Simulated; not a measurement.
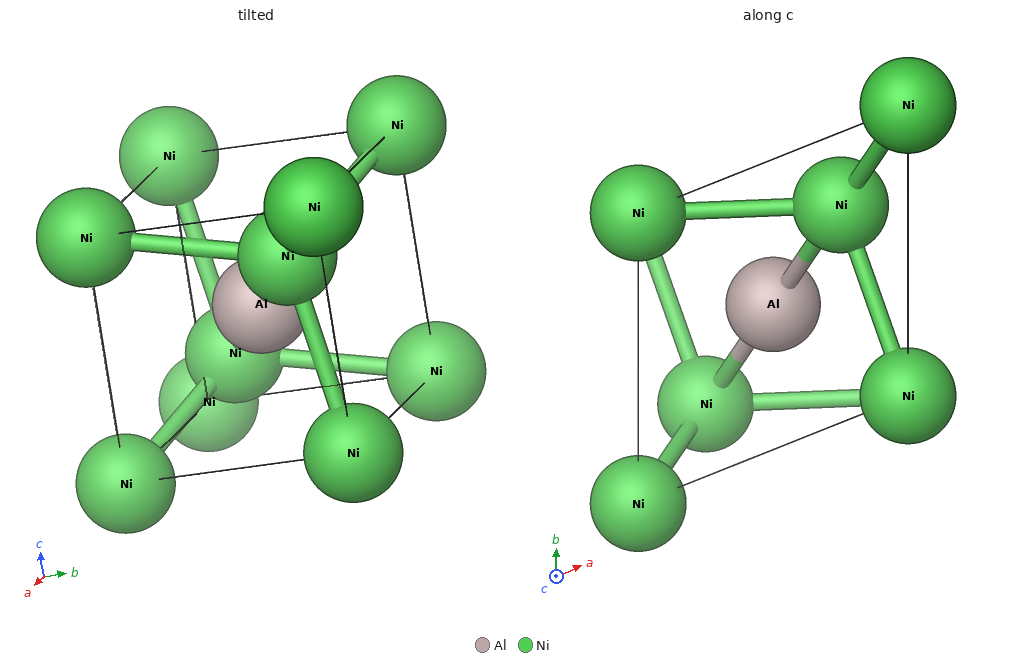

The structure above is drawn in ball-and-stick style and viewed slightly off an axis and along the c axis. The simulation cell is outlined; an atom on or near a face, edge or corner is repeated at each equivalent position.

Input for the calculation:
```yaml
crystal:
  lattice:
    - [0.0, 2.5777376547, 2.6898132049]
    - [2.5777376547, 0.0, 2.6898132049]
    - [2.5777376547, 2.5777376547, 0.0]
  atoms:
    - { symbol: Al, position: [0.5, 0.5, 0.5] }
    - { symbol: Ni, position: [0.25, 0.25, 0.25] }
    - { symbol: Ni, position: [0.0, 0.0, 0.0] }
    - { symbol: Ni, position: [0.75, 0.75, 0.75] }
basis:
  ecutwfc: 500
kpoints:
  mp_grid: { grid: [14, 14, 14] }
hamiltonian:
  xc: r2scan
scf:
  occupations: { method: gaussian, width: 0.15 }
output:
  forces: true
  stress: true
  eigenvalues: true
```
Run as:
```sh
dft run input.yaml --threads 2 --pin off --max-ram 5120MiB --backend cpu --events-out ev --progress --plain --runs-dir out
```

Theory: DFT r2SCAN, scalar-relativistic, plane waves, PAW. Numerical settings: plane waves to 500 eV, a 14×14×14 mesh of k-points, Gaussian smearing of 0.15 eV, no spin polarisation (a spin-restricted run, not always the ground state).

Question: What is the electronic character?

Answer: A metal: bands cross the Fermi level.

Question: What is the computed pressure?

Answer: The computed pressure is 66.8 GPa (compressed: it would expand). The stress isn't hydrostatic: its largest component is 67.5 GPa in size.

The starting point was a structure listed in the Materials Project. The cell was then strained or its atoms displaced on purpose. A calculation with the program used it as input.

At this level of theory the run's own cell isn't at rest (compressed, at 67 GPa), so its distances can differ from those at equilibrium, the more so the softer the solid.

Timing: the r2SCAN single point behind this (4 atoms in its input) took 25 s on 2 threads of Arm Neoverse V1, with a peak memory of 0.63 GiB. The host was shared with other jobs. The program was a development build.
